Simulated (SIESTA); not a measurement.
## A series of single points on Sn

System: Sn (I4₁/amd, 2 atoms in the cell).
Method: Kohn-Sham DFT of a periodic cell, PBEsol, PseudoDojo 0.4 standard, converted to PSML, no spin polarisation (SIESTA 5.4.2).

The 7 runs differ only in the geometry, by an even scaling of the cell at fixed fractional positions. The structure derives from a Materials Project entry.

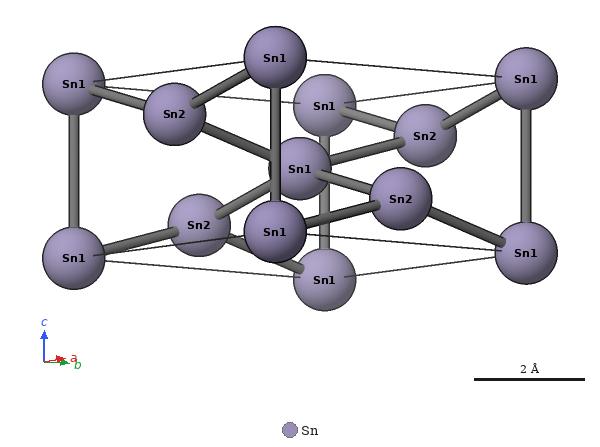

Figure 1. The structure of run 4 (ball-and-stick view of the cell 2 times as large as that of the calculation, set on its symmetry axes, seen at an oblique angle; atoms are numbered from 1 in the order of the input). An atom can appear more than once, as a periodic image.

### Input of run 4
```
SystemName                      Sn
SystemLabel                     Sn
NumberOfSpecies                 1
NumberOfAtoms                   2
%block ChemicalSpeciesLabel
  1  50 Sn
%endblock ChemicalSpeciesLabel

LatticeConstant                 1.0 Ang
%block LatticeVectors
    -2.9401404553     2.9401404553     1.5993019889
     2.9401404553    -2.9401404553     1.5993019889
     2.9401404553     2.9401404553    -1.5993019889
%endblock LatticeVectors
AtomicCoordinatesFormat         Fractional
%block AtomicCoordinatesAndAtomicSpecies
     0.0000000000     0.0000000000     0.0000000000  1  Sn
     0.7500000000     0.2500000000     0.5000000000  1  Sn
%endblock AtomicCoordinatesAndAtomicSpecies

%block kgrid.MonkhorstPack
    9   0   0  0.0
    0   9   0  0.0
    0   0   9  0.0
%endblock kgrid.MonkhorstPack
XC.Functional                   GGA
XC.Authors                      PBEsol
PAO.BasisSize                   DZP
PAO.EnergyShift                 0.003 Ry
Mesh.Cutoff                     500 Ry
OccupationFunction              FD
ElectronicTemperature           0.05 eV
MaxSCFIterations                120
SCF.MustConverge                false
SCF.Mixer.Method                Pulay
SCF.Mixer.Weight                0.25
SCF.Mixer.History               8
SCF.DM.Tolerance                5.0e-05
SCF.H.Tolerance                 1.0e-03 eV
WriteForces                     true
Charge.Mulliken                 end
Charge.Hirshfeld                end
Charge.Voronoi                  end
SaveRho                         true
SaveElectrostaticPotential      true
%block PAO.Basis
  Sn 4
  n=5 0 2
    6.406 0.000
  n=5 1 2
    8.599 0.000
  n=4 2 2
    3.767 0.000
  n=5 2 1
    8.599
%endblock PAO.Basis
```

Command:
```bash
siesta < Sn.fdf > Sn.out 2>&1
```

Run 6 has the same physical settings and fractional positions; its lattice vectors (Å) are:
```
  -2.978831    2.978831    1.620348
   2.978831   -2.978831    1.620348
   2.978831    2.978831   -1.620348
```

### Results, with one run withheld

```csv
run,volume per atom (Å³),"free energy per atom, from the lowest run given (meV)",pressure (GPa)
1,25.991,12.39,3.12
2,26.544,4.05,1.78
3,27.097,0.00,0.58
4,27.650,0.09,−0.58
5,28.203,3.78,−1.52
6,28.756,?,?
7,29.309,20.17,−3.19
```

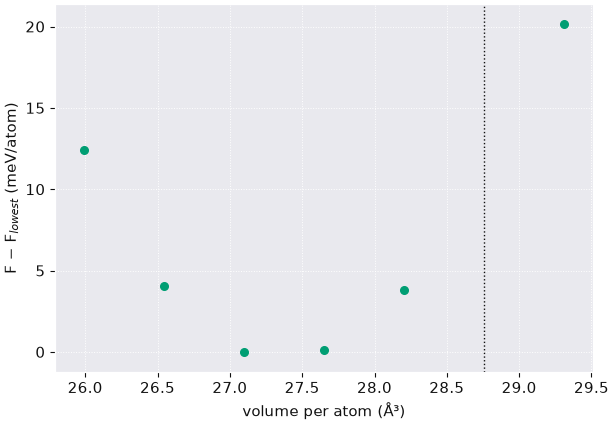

Figure 2. Free energy per atom of the runs given; the dotted line marks run 6.

What should run 6 give?

A cubic polynomial in V^(−2/3) (the Birch–Murnaghan form), fitted to the 6 runs given, misses them by at most 0.06 meV per atom. With x = V^(−2/3) − 0.10995 Å⁻², it reads F = −0.36187 − 309.45 x + 8.5684e+05 x² + 2.766e+06 x³ (meV per atom). At run 6 it gives 10.54 meV per atom, and the run itself gives 10.52. The slope of the fit gives a pressure −dF/dV of −2.40 GPa there, and the run prints −2.38 GPa. The fit has its minimum at 27.361 Å³ per atom, where V d²F/dV² gives 54.2 GPa. Cell shape and fractional positions are held, so this is the stiffness under even scaling; the relaxed bulk modulus wasn't computed.

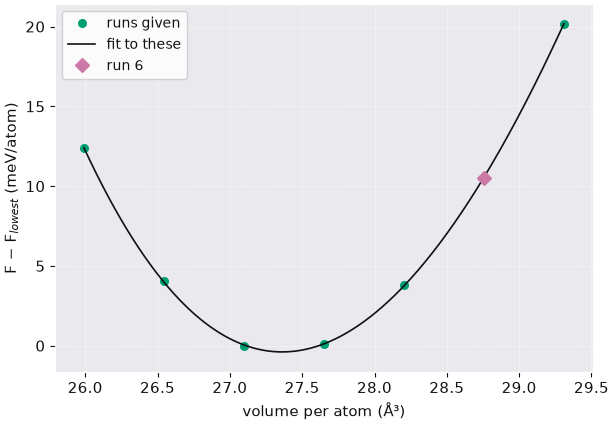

Figure 3. The fit and the withheld run.

### Some lines of the output (run 6)
```
[...]
outcell: Cell volume (Ang**3)        :     57.5122
stepf: Fermi-Dirac step function
siesta: Etot    =     -4278.569374
siesta: FreeEng =     -4278.577070
        iscf     Eharris(eV)        E_KS(eV)     FreeEng(eV)     dDmax    Ef(eV) dHmax(eV)
siesta: E_KS(eV) =            -4278.6643
siesta: E_KS - E_eggbox =     -4278.6643
siesta: Etot    =     -4278.664343
siesta: FreeEng =     -4278.671596
siesta:         Fermi =      -4.525823
siesta: Cell volume =         57.512198 Ang**3
    Orbital volume contribution        =           2.926294 eV
```

Notes: Points of doubt noted for this run: mulliken charges mean little with such far-reaching orbitals. With a small basis of atomic orbitals these values can differ much from converged plane-wave results.

Run times: 7 timed runs behind this (PBEsol single point; inputs of 2 atoms) took 78 to 95 s of wall time each (median 89 s), on one thread of Arm Neoverse V1. The hosts were shared with other jobs.
